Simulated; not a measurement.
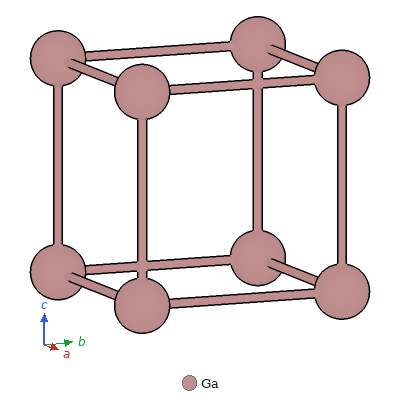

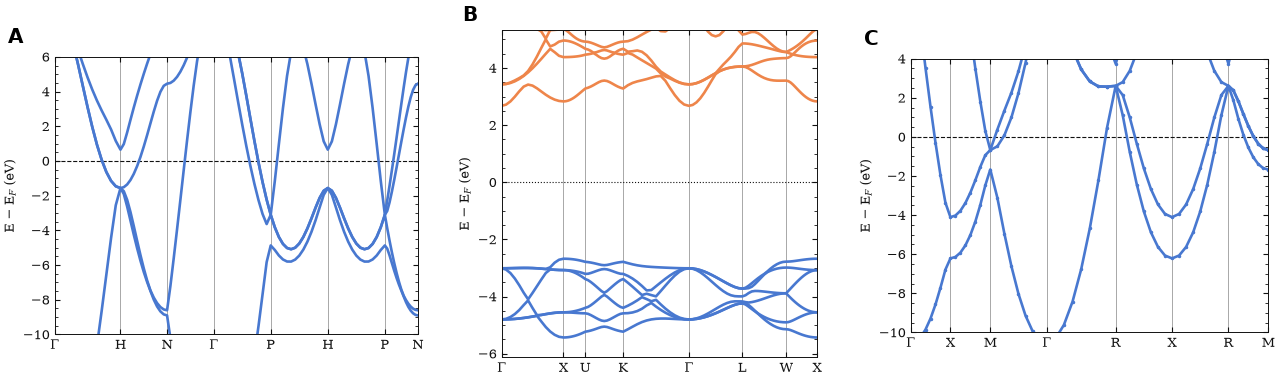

The first picture shows a structure, the second three computed band structures of different materials (energies from the Fermi level, put mid-gap where there is a gap). The structure was calculated with DFT, PBE, all-electron PAW with datasets made for the crystal, scalar-relativistic, no spin polarisation.

> Which plot belongs to the structure shown?

C. The structure is Ga, space group Pm-3m, 1 atom in the cell, and the calculation gives a metal. The others: A is C, space group Im-3m, 1 atom in the cell (PBE, metal); B is SrCl₂, space group Fm-3m, 3 atoms in the cell (PBE, gap 5.4 eV).

Cost: 3 timed runs behind this took 2.7 to 19 s of wall time each, on one thread of various Arm Neoverse and Intel Xeon processors. The hosts were shared, and the program was a development build.
